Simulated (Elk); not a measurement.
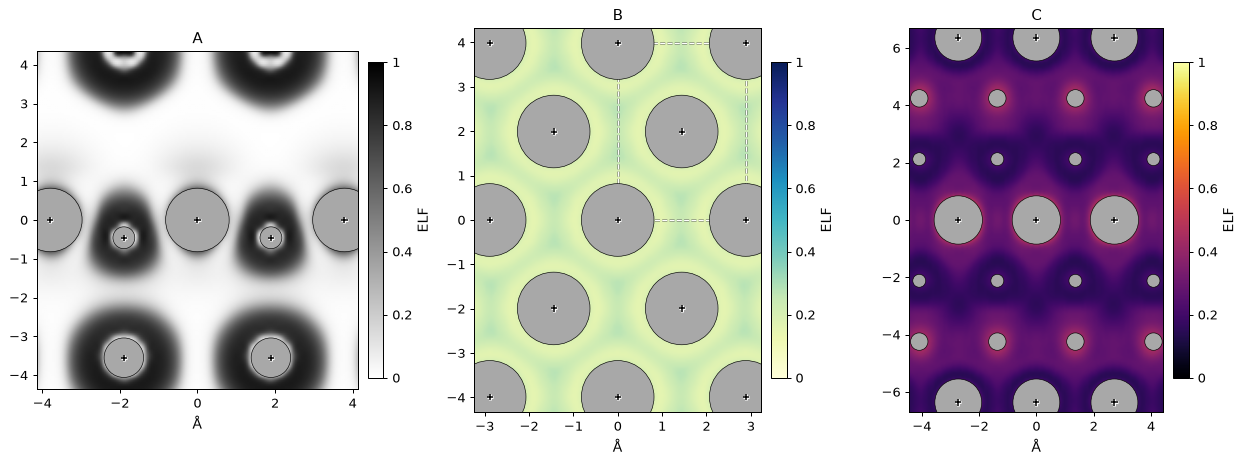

The electron localisation function of 3 systems, each on a plane through atoms (crosses mark nuclei in the plane; grey discs cover the cores).

Level of theory: Kohn-Sham DFT of a periodic cell, PBEsol, APW+lo converged in Elk 11.2.3 (patched build).

System 1: CuPt, the (010) plane of the conventional cell. Space group R-3m; a cell that goes back to a database of computed crystals (as listed there, or changed since), not necessarily the ambient phase.

```cif
data_structure
_symmetry_space_group_name_H-M 'P 1'
_symmetry_Int_Tables_number 1
_cell_length_a 2.7246
_cell_length_b 2.7246
_cell_length_c 12.7334
_cell_angle_alpha 90.000
_cell_angle_beta 90.000
_cell_angle_gamma 120.000
_cell_volume 81.86
loop_
_atom_site_label
_atom_site_type_symbol
_atom_site_fract_x
_atom_site_fract_y
_atom_site_fract_z
_atom_site_occupancy
Pt1 Pt 0.33333 0.66667 0.16667 1
Pt2 Pt 0.00000 0.00000 0.50000 1
Pt3 Pt 0.66667 0.33333 0.83333 1
Cu1 Cu 0.00000 0.00000 0.00000 1
Cu2 Cu 0.66667 0.33333 0.33333 1
Cu3 Cu 0.33333 0.66667 0.66667 1
```

System 2: TiClO, the (100) plane of the conventional cell. Space group Pmmn; not relaxed (largest force 1.9 eV/Å).

System 3: Cu, the (011) plane of the conventional cell. Space group I4/mmm; a cell that goes back to a database of computed crystals (as listed there, or changed since), not necessarily the ambient phase.

```cif
data_structure
_symmetry_space_group_name_H-M 'P 1'
_symmetry_Int_Tables_number 1
_cell_length_a 2.8856
_cell_length_b 2.8856
_cell_length_c 2.7522
_cell_angle_alpha 90.000
_cell_angle_beta 90.000
_cell_angle_gamma 90.000
_cell_volume 22.92
loop_
_atom_site_label
_atom_site_type_symbol
_atom_site_fract_x
_atom_site_fract_y
_atom_site_fract_z
_atom_site_occupancy
Cu1 Cu 0.00000 0.00000 0.00000 1
Cu2 Cu 0.50000 0.50000 0.50000 1
```

**Match each panel to its system.**

Panel A is system 2, TiClO: the plane holds Ti, Cl and O. Ti–O (1.95 Å): the ELF peaks at about 0.90 in the valence shell of O, 0.5 Å from its nucleus, and is about 0.20 at the midpoint; no shared electron pair shows on this line. Panel B is system 3, Cu: the plane holds Cu. Cu–Cu (2.46 Å): the ELF is about 0.20 at the midpoint (no localised pair shows between them). Panel C is system 1, CuPt: the plane holds Pt and Cu. Pt–Pt (2.72 Å): the ELF is about 0.30 at the midpoint; no localised pair shows between them.

Cost: 3 timed runs behind this (PBEsol single point) needed 64 s to 62 min of wall time each, on 2 to 8 threads of Arm Neoverse V2. Launch command of the longest: `OMP_NUM_THREADS=8 elk`. The hosts were shared with other jobs.
